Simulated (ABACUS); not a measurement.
System: cubic perovskite-type KTaO$_{3}$, space group Pm-3m (No. 221), 5 atoms in the cell.

```xyz
5
Lattice="3.9883 0.0000 0.0000 0.0000 3.9883 0.0000 0.0000 0.0000 3.9883" Properties=species:S:1:pos:R:3 pbc="T T T"
Ta    0.0000    0.0000    0.0000
K     1.9942    1.9942    1.9942
O     0.0000    0.0000    1.9942
O     0.0000    1.9942    0.0000
O     1.9942    0.0000    0.0000
```

Method: LDA, PseudoDojo NC SR 0.4.1 LDA stringent, no spin polarisation, no spin-orbit coupling, 1796 eV cutoff, Fermi-Dirac smearing of 0.05 eV (ABACUS).

What does the calculation give for the electronic structure? The path is Γ–X–M–Γ–R–X|M–R.

The material is gapped. The gap along this path is 2.08 eV and indirect, from the valence-band top at R to the conduction-band bottom at Γ; the smallest direct gap is 2.70 eV, at Γ. At M the top valence band lies only 0.04 eV lower. Three bands meet at the valence-band top at R: it is triply degenerate (spin aside). The direct gaps are 2.70 eV at Γ, 5.06 eV at M and 3.09 eV at X.

The density is read from an earlier self-consistent run, whose mesh may be coarse. Spin-orbit coupling is left out, which matters for Ta. LDA, GGA and most meta-GGA functionals understate gaps.

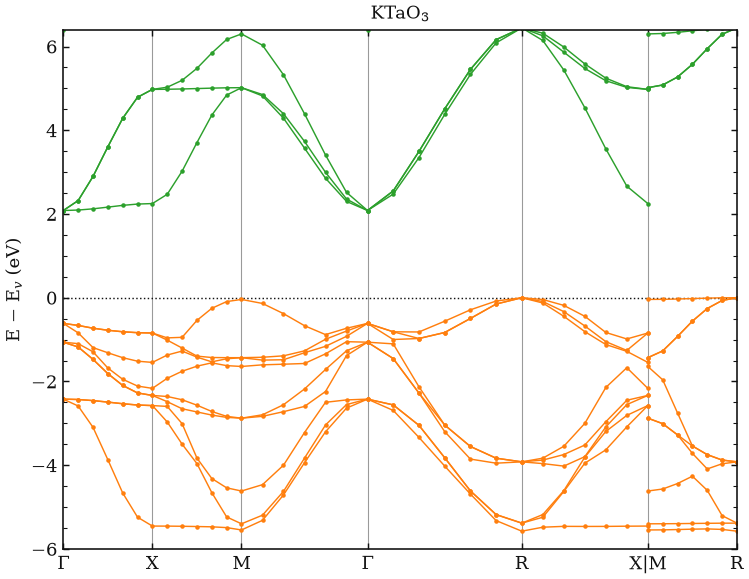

Band structure. Energies are counted from the top of the valence band. The path has few k points, so lines between them are rough.

The ABACUS run behind this (5 atoms in its input, one SCF iteration) took 20 s of wall time on 4 MPI ranks of Intel Xeon 6975P-C (Granite Rapids). Launch command: `OMP_NUM_THREADS=1 mpirun -np 4 abacus > log`. The host was shared with other jobs.
